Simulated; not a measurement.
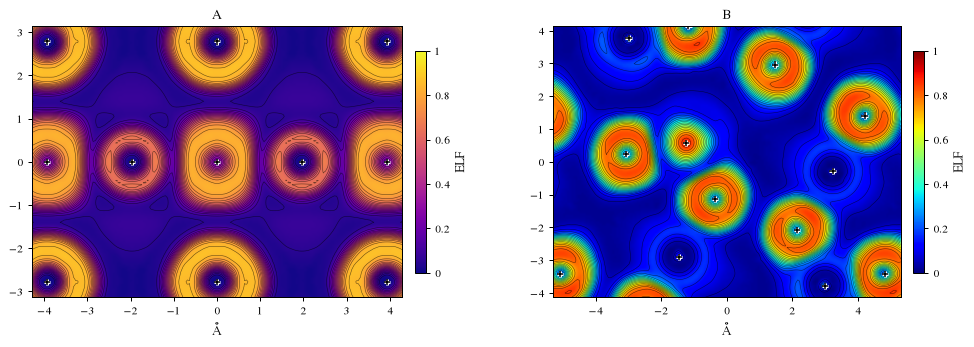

The electron localisation function of 2 systems, each on a plane through atoms (crosses mark nuclei in the plane).

Level of theory: DFT PBE, scalar-relativistic, plane waves, PAW.

System 1: SrTiO3, the (110) plane of the conventional cell. Space group Pm-3m; computed without spin polarisation.

System 2: Ga15FeO24 (cell with a defect), the (111) plane of the calculation cell. Spin-polarised.

```yaml
crystal:
  lattice:
    - [4.82471, -1.54176, 5.71919]
    - [6.22743, 4.62527, 0.01149]
    - [-1.40272, 6.16703, 5.70769]
  atoms:
    - { symbol: Fe, position: [0.71419, 0.46571, 0.07976] }
    - { symbol: Ga, position: [0.96486, 0.21531, 0.82987] }
    - { symbol: Ga, position: [0.46460, 0.71531, 0.33031] }
    - { symbol: Ga, position: [0.21366, 0.96471, 0.58026] }
    - { symbol: Ga, position: [0.03484, 0.78489, 0.17004] }
    - { symbol: Ga, position: [0.28523, 0.53503, 0.92042] }
    - { symbol: Ga, position: [0.78479, 0.03603, 0.41924] }
    - { symbol: Ga, position: [0.53465, 0.28600, 0.67017] }
    - { symbol: Ga, position: [0.90109, 0.41580, 0.41462] }
    - { symbol: Ga, position: [0.15189, 0.16502, 0.16371] }
    - { symbol: Ga, position: [0.65010, 0.66799, 0.66292] }
    - { symbol: Ga, position: [0.40072, 0.91671, 0.91192] }
    - { symbol: Ga, position: [0.84831, 0.83457, 0.83646] }
    - { symbol: Ga, position: [0.09854, 0.58446, 0.58701] }
    - { symbol: Ga, position: [0.59825, 0.08282, 0.08708] }
    - { symbol: Ga, position: [0.34775, 0.33289, 0.33806] }
    - { symbol: O, position: [0.42610, 0.90175, 0.68058] }
    - { symbol: O, position: [0.67685, 0.64972, 0.43223] }
    - { symbol: O, position: [0.17682, 0.14987, 0.93211] }
    - { symbol: O, position: [0.92770, 0.39771, 0.18400] }
    - { symbol: O, position: [0.32192, 0.35026, 0.56890] }
    - { symbol: O, position: [0.57213, 0.09998, 0.31809] }
    - { symbol: O, position: [0.07256, 0.60084, 0.81813] }
    - { symbol: O, position: [0.82235, 0.84939, 0.06827] }
    - { symbol: O, position: [0.66053, 0.68924, 0.89844] }
    - { symbol: O, position: [0.91207, 0.43510, 0.65224] }
    - { symbol: O, position: [0.41200, 0.93463, 0.15220] }
    - { symbol: O, position: [0.16241, 0.18437, 0.40287] }
    - { symbol: O, position: [0.08690, 0.56512, 0.34832] }
    - { symbol: O, position: [0.33700, 0.31497, 0.09837] }
    - { symbol: O, position: [0.83816, 0.81569, 0.59668] }
    - { symbol: O, position: [0.58639, 0.06665, 0.84827] }
    - { symbol: O, position: [0.74959, 0.24235, 0.50621] }
    - { symbol: O, position: [0.00004, 0.99205, 0.25572] }
    - { symbol: O, position: [0.50020, 0.49258, 0.75639] }
    - { symbol: O, position: [0.25034, 0.74186, 0.00658] }
    - { symbol: O, position: [0.99870, 0.00864, 0.74381] }
    - { symbol: O, position: [0.24910, 0.75835, 0.49372] }
    - { symbol: O, position: [0.74905, 0.25708, 0.99371] }
    - { symbol: O, position: [0.49774, 0.50798, 0.24501] }
```

Question: Which map belongs to which system?

Answer: Panel A is system 1, SrTiO3: the plane holds Sr, Ti and O. Ti–O (1.97 Å): the ELF peaks at about 0.85 in the valence shell of O, 0.6 Å from its nucleus, and is about 0.20 at the midpoint: no shared electron pair shows on this line. Panel B is system 2, Ga15FeO24: the plane holds Fe, Ga and O. Ga–O (1.86 Å): the ELF peaks at about 0.80 in the valence shell of O, 0.6 Å from its nucleus, and is about 0.40 at the midpoint.

Wall-clock times: PBE cell relaxation (5 atoms), 9 s on 2 threads of Intel Xeon Platinum 8375C (Ice Lake); PBE relaxation (40 atoms), 52 s on 8 threads of Intel Xeon 6975P-C (Granite Rapids). Launch command of the longer: `dft run input.yaml --threads 8 --pin off --max-ram 22528MiB --backend cpu --events-out ev --progress --plain --runs-dir out`. The times give a sense of scale, and aren't a controlled comparison. The hosts were shared, so the times are rough. The program was a development build.
